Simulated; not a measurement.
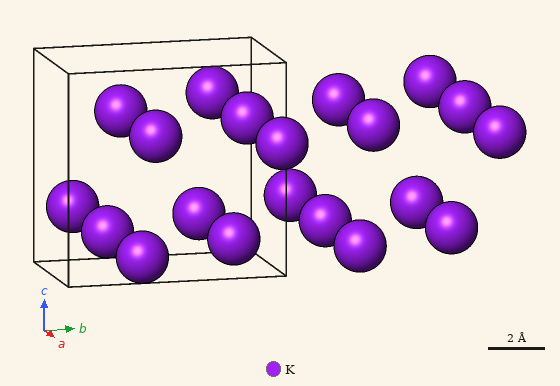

The starting point is a symmetric starting cell of K. Style: spheres-only. Shown: the conventional cell (2 times the calculation's cell), repeated 2 × 2 × 1 with one cell outlined, slightly off an axis. Lengths and directions refer to the drawn axes.

These are results of an electronic-structure code, DFT PBEsol, scalar-relativistic, plane waves, PAW, not measurements. Settings: plane-wave cutoff 420 eV; k-point mesh 10 × 10 × 6; occupations gaussian; smearing width 0.1 eV; no spin polarisation.

Change: The cell is strained by +7.8 % along c, +7.3 % along a, −1.4 % along b (volume +14.1 %) and atoms are displaced by 0.06 Å relative to the cell: K1 0.06 Å along +b. No relaxation follows. The starting cell wasn't computed here and needn't be at equilibrium, so the pressure needn't be due to the change alone.

Input
```yaml
crystal:
  lattice:
    - [2.6170306846, -3.9901748577, 0.0]
    - [2.6170306846, 3.9901748577, 0.0]
    - [0.0, 0.0, 8.4223681425]
  atoms:
    - { symbol: K, position: [0.8132012396, 0.1867987604, 0.25] }
    - { symbol: K, position: [0.1867987604, 0.8132012396, 0.75] }
basis:
  ecutwfc: 420
kpoints:
  mp_grid: { grid: [10, 10, 6] }
hamiltonian:
  xc: pbesol
scf:
  occupations: { method: gaussian, width: 0.1 }
output:
  forces: true
  stress: true
  eigenvalues: true
```

Command:
```bash
dft run input.yaml --threads 1 --pin off --max-ram 1331MiB --backend cpu --events-out ev --progress --plain --runs-dir out
```

Question: What does the calculation give for the changed structure?

Answer: The pressure is −0.5 GPa (not all of it need come from the change, since the unchanged cell can be under pressure at this level too). The principal stresses (compression positive) are −0.3 GPa along b and −0.6 GPa across it. The forces stay under 0.01 eV/Å. The space group stays Cmcm (No. 63).

Drawn alike, the variant:

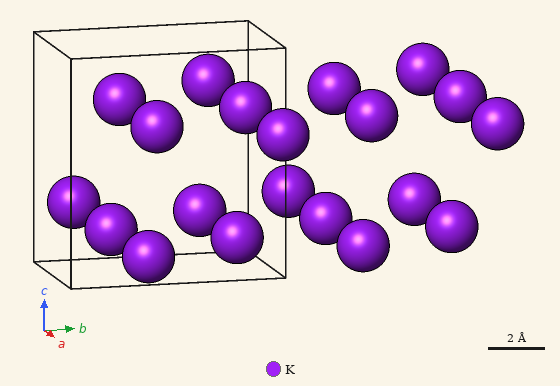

The PBEsol single point behind this (2 atoms in its input) took 25 s on one thread (processor not recorded). The program was a development build.
